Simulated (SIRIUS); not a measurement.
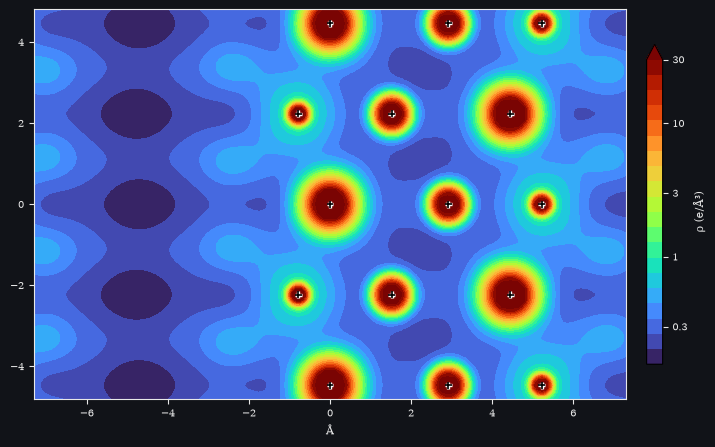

The electron density on a plane through atoms (crosses mark nuclei in the plane).

The calculation used SIRIUS 7.12.0, Kohn-Sham DFT of a periodic cell, PBE, all-electron FP-LAPW.

Candidates:
A. NbAs, a = 3.45 Å, b = 3.45 Å, c = 11.68 Å, α = 90.00°, β = 90.00°, γ = 90.00°. Space group I4₁md.
B. AlBW, a = 3.21 Å, b = 13.92 Å, c = 3.10 Å, α = 90.00°, β = 90.00°, γ = 90.00°. Space group Cmcm; a structure from a database of computed crystals, not necessarily the ambient phase.
C. Cu₃Pd, a = 3.69 Å, b = 3.69 Å, c = 3.69 Å, α = 90.00°, β = 90.00°, γ = 90.00°. Space group Pm-3m.

> Which system is this?

Candidate B: AlBW on the (101) plane of the conventional cell, which holds W, Al and B. Al–B (2.30 Å): the density is about 0.35 e/Å³ at the midpoint, with its minimum of 0.3 e/Å³ about 0.9 Å from Al. B–W (2.36 Å): ρ is about 0.5 e/Å³ halfway.

Wall-clock times: PBE band structure (4 atoms), 5.5 min; PBE single point (2 runs, 4 to 6 atoms), 4.7 to 28 min each. They ran on one thread of various AMD EPYC and Arm Neoverse processors. This isn't a like-for-like benchmark. The hosts were shared with other jobs, which can slow a run.
